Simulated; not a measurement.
## Al$_{2}$Ru: a failed or faulty run and its cure

System: Al$_{2}$Ru (I4/mmm, 3 atoms in the cell).
Method of the first run: DFT PBEsol, scalar-relativistic, plane waves, PAW, no spin polarisation.

The structure derives from a Materials Project entry. The run did not end well. Text and figures count atoms from 1; the logs count them from 0 in places.

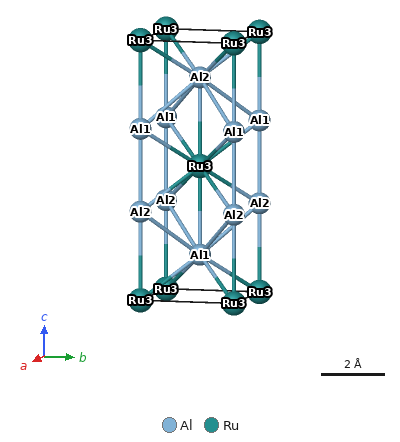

Fig. 1: The structure as given in the input (ball-and-stick view of the cell 2 times as large as that of the calculation, set on its symmetry axes, seen slightly off an axis; atoms are numbered from 1 in the order of the input). An atom can appear more than once, as a periodic image.

### Input, the first run
```yaml
crystal:
  lattice:
    - [-1.56042162, 1.56042162, 4.22180559]
    - [1.56042162, -1.56042162, 4.22180559]
    - [1.56042162, 1.56042162, -4.22180559]
  atoms:
    - { symbol: Al, position: [0.65920219, 0.65920219, 0.0] }
    - { symbol: Al, position: [0.34079781, 0.34079781, 0.0] }
    - { symbol: Ru, position: [0.0, 0.0, 0.0] }
basis:
  ecutwfc: 420
kpoints:
  mp_grid: { grid: [18, 18, 18] }
hamiltonian:
  xc: pbesol
scf:
  occupations: { method: gaussian, width: 0.1 }
  max_iter: 12
  convergence: { dr2_threshold: "1e-19 eV" }
output:
  forces: true
  stress: true
  eigenvalues: true
```

Launched with:
```bash
dft run input.yaml --threads 1 --pin off --max-ram 2560MiB --backend cpu --events-out ev --progress --plain --runs-dir out
```

Hardware: 1 thread of Arm Neoverse V1, 24 GiB of memory available, shared host.

### Output, shortened to warnings, some set-up lines, iterations and results (the first run)
```
Error: did not converge after 12 iterations: dr2 = 2.14e-18 (threshold 1.00e-19), under the density mixer `msr1`, which `scf.mixing.algorithm: auto` chose by the deck's other keys (type `scf.mixing.algorithm: msr1` to keep it); raise `scf.max_iter`, which need not help a stalled SCF, or adjust the mixing (`scf.mixing`) or, under a smearing, its width (`scf.occupations.width`, in either direction: …
Basis set: ecut = 420 eV, 795 PW (Γ), FFT grids on a1+a3, a2+a3, a3, exchange–correlation on 48×48×64 points (8 copies of the dense FFT grid, shifted against one another)
Symmetry: 16 space group operations
k-points: 480 of 5832
Initial density: superposition of atomic densities (neutral atoms: chi_scale 0, normalization atom), corrected by the library's trained network
[...]
SCF iter   1: F=—  HF=-6867.580005 eV  |F-HF|=—  |Δ(HF+E_count)|=         —  Δρ=8.46e-3  dr2=3.77e-2  ethr=1.77e-3  ⟨swp⟩=5.2  Hψ=38971  notcnv=0
SCF iter   2: F=—  HF=-6867.574427 eV  |F-HF|=—  |Δ(HF+E_count)|=   5.58e-3  Δρ=3.67e-3  dr2=7.66e-3  ethr=1.72e-4  ⟨swp⟩=1.0  Hψ=11040  notcnv=0
SCF iter   3: F=—  HF=-6867.572946 eV  |F-HF|=—  |Δ(HF+E_count)|=   1.48e-3  Δρ=7.17e-4  dr2=2.50e-4  ethr=3.48e-5  ⟨swp⟩=2.4  Hψ=10389  notcnv=0
SCF iter   4: F=—  HF=-6867.572871 eV  |F-HF|=—  |Δ(HF+E_count)|=   7.45e-5  Δρ=1.13e-4  dr2=4.75e-6  ethr=1.14e-6  ⟨swp⟩=2.5  Hψ=12015  notcnv=0
SCF iter   5: F=—  HF=-6867.572873 eV  |F-HF|=—  |Δ(HF+E_count)|=   2.14e-6  Δρ=3.37e-5  dr2=5.40e-7  ethr=2.16e-8  ⟨swp⟩=2.1  Hψ=11178  notcnv=0
SCF iter   6: F=—  HF=-6867.572873 eV  |F-HF|=—  |Δ(HF+E_count)|=   3.79e-7  Δρ=6.29e-6  dr2=1.19e-8  ethr=2.45e-9  ⟨swp⟩=2.7  Hψ=11404  notcnv=0
SCF iter   7: F=—  HF=-6867.572873 eV  |F-HF|=—  |Δ(HF+E_count)|=   1.61e-9  Δρ=1.06e-6  dr2=4.56e-10  ethr=5.41e-11  ⟨swp⟩=2.5  Hψ=12121  notcnv=0
SCF iter   8: F=—  HF=-6867.572873 eV  |F-HF|=—  |Δ(HF+E_count)|=  1.55e-10  Δρ=2.61e-7  dr2=3.74e-11  ethr=2.07e-12  ⟨swp⟩=2.4  Hψ=11245  notcnv=0
SCF iter   9: F=—  HF=-6867.572873 eV  |F-HF|=—  |Δ(HF+E_count)|=  3.64e-12  Δρ=3.23e-8  dr2=3.07e-13  ethr=1.70e-13 (applied; sched 1.00e-12)  ⟨swp⟩=1.9  Hψ=10004  notcnv=0
SCF iter  10: F=—  HF=-6867.572873 eV  |F-HF|=—  |Δ(HF+E_count)|=  9.09e-13  Δρ=3.97e-9  dr2=3.09e-15  ethr=1.00e-12  ⟨swp⟩=1.0  Hψ=20595  notcnv=0
SCF iter  11: F=—  HF=-6867.572873 eV  |F-HF|=—  |Δ(HF+E_count)|=  9.09e-13  Δρ=7.12e-10  dr2=1.12e-16  ethr=1.00e-12  ⟨swp⟩=1.0  Hψ=21137  notcnv=0
SCF iter  12: F=—  HF=-6867.572873 eV  |F-HF|=—  |Δ(HF+E_count)|=  1.82e-12  Δρ=8.08e-11  dr2=2.14e-18  ethr=1.00e-12  ⟨swp⟩=1.0  Hψ=16358  notcnv=0
Error: did not converge after 12 iterations: dr2 = 2.14e-18 (threshold 1.00e-19), under the density mixer `msr1`, which `scf.mixing.algorithm: auto` chose by the deck's other keys (type `scf.mixing.algorithm: msr1` to keep it); raise `scf.max_iter`, which need not help a stalled SCF, or adjust the …
```

### What should be changed in this input?

The run did not converge: “did not converge after 12 iterations: dr2 = 2.14e-18 (threshold 1.00e-19), under the density mixer `msr1`, which `scf.mixing.algorithm: auto` chose by the deck's other keys (type `scf.mixing.algorithm: msr1` to keep it) …” Its last values aren't those of a finished run.

A run of the same system that converges differs from this input as follows (lines with − go, lines with + come):
```diff
-  max_iter: 12
-  convergence: { dr2_threshold: "1e-19 eV" }
+  algorithm: direct_min
```

### Output, shortened to warnings, some set-up lines, iterations and results (the second run)
```
Basis set: ecut = 420 eV, 795 PW (Γ), FFT grids on a1+a3, a2+a3, a3, exchange–correlation on 48×48×64 points (8 copies of the dense FFT grid, shifted against one another)
Symmetry: 16 space group operations
k-points: 480 of 5832
Initial density: superposition of atomic densities (neutral atoms: chi_scale 0, normalization atom), corrected by the library's trained network
[...]
SCF iter   1: F=—  HF=-6867.579601 eV  |F-HF|=—  |Δ(HF+E_count)|=         —  Δρ=8.54e-3  dr2=3.86e-2  ethr=1.77e-3  ⟨swp⟩=8.2  Hψ=33272  notcnv=0
SCF iter   2: F=—  HF=-6867.574458 eV  |F-HF|=—  |Δ(HF+E_count)|=   5.14e-3  Δρ=4.25e-3  dr2=6.93e-3  ethr=1.75e-4  ⟨swp⟩=3.5  Hψ=17469  notcnv=0  defer=69
SCF iter   3: F=—  HF=-6867.572936 eV  |F-HF|=—  |Δ(HF+E_count)|=   1.52e-3  Δρ=7.03e-4  dr2=2.00e-4  ethr=9.30e-7  ⟨swp⟩=3.8  Hψ=28394  notcnv=0  defer=9
SCF iter   4: F=—  HF=-6867.572872 eV  |F-HF|=—  |Δ(HF+E_count)|=   6.42e-5  Δρ=2.51e-5  dr2=3.27e-7  ethr=9.11e-7  ⟨swp⟩=2.0  Hψ=12568  notcnv=0  defer=6
SCF iter   5: F=—  HF=-6867.572873 eV  |F-HF|=—  |Δ(HF+E_count)|=   6.94e-7  Δρ=1.71e-5  dr2=1.25e-7  ethr=1.49e-9  ⟨swp⟩=4.8  Hψ=22088  notcnv=0  defer=6
SCF iter   6: F=-6867.572873 eV  HF=-6867.572873 eV  |F-HF|=1.98e-8  |Δ(HF+E_count)|=   2.24e-8  Δρ=6.81e-6  dr2=2.46e-8  ethr=5.69e-10  ⟨swp⟩=3.0  Hψ=15768  notcnv=0  defer=5
SCF 1 converged in 6 iterations: F = -6867.572873 eV  dr2 = 2.46e-8
  Residual-converged pass: ⟨swp⟩=3.0  Hψ=16288  notcnv=0  max |occ|·‖R‖ = 6.6e-6 eV (tolerance 6.7e-6 eV)  dr2=2.55e-8  dr2_onsite=9.76e-10  max |Δocc| = 3.0e-9
SCF converged after 6 iterations
Stability not checked: this state was not tested for a lower state beside it, because a direct minimisation reached the state, and no test of it is asked (direct_minimisation; see scf.lower_state_search)
Free energy (F): -6867.572873 eV
Harris-Foulkes:  -6867.572873 eV  (|F-HF|=1.98e-8)
Internal energy: -6867.571627 eV  (E = F + TS)
E sigma→0 (E₀):  -6867.572250 eV
Entropy (-TS):   -0.001246 eV (-0.415 meV/atom)
Fermi energy:    14.019168 eV
--- Per-component energies (eV) ---
  E_band       = -145.789054
  E_kinetic    = 566.614466
  E_local      = -2145.280722  (includes V_loc(G=0)·N_el)
  E_nonlocal   = 366.009109
  E_hartree    = 799.137335
  E_xc         = -271.101521
  E_vxc        = -300.655069  (∫ρ·V_xc dr)
  E_paw        = -4309.858070  (= ΣΔE_a)
  E_vpaw       = -230.754057  (= ΣTr[D̂ρ^β])
  E_aug_tail   = -0.000193  (compensation charges beyond the density's cutoff)
  E_ewald      = -1873.383606
  E_core_change = 0.291574  (= ΣΔE_core)
  E_smearing   = -0.001246  (= −TS)
  E_closure    = 0.000000  (closes the sum)
  Σ components = -6867.572873   (vs F -6867.572873, Δ=0.00e0)
--- Forces (eV/Å), atoms counted from 1 ---
  atom   1  Al    -0.00000000     0.00000000    -0.04898701
  atom   2  Al     0.00000000    -0.00000000     0.04898701
  atom   3  Ru    -0.00000000     0.00000000    -0.00000000
  max |Σ_I F_I| component: 1.39e-17 eV/Å
--- Stress (GPa, compression-positive) ---
       -0.193742       0.000000      -0.000000
        0.000000      -0.193742      -0.000000
        0.000000       0.000000      -0.899694
  P = ⅓ Tr σ = -0.4291 GPa (-4.291 kbar)
```

### The two runs side by side

| quantity | the first run | the second run |
| --- | --- | --- |
| outcome | not converged | converged |
| free energy per atom (eV) | – | −2289.1910 |
| gap on the mesh (eV) | – | 0.00 |
| pressure (GPa) | – | −0.43 |
| volume per atom (Å³) | – | 13.71 |
| largest force (eV/Å) | – | 0.049 |
| irreducible k-points | – | 480 |
| plane waves at Γ | – | 795 |
| wall time (shared host) | 17 s | 47 s |
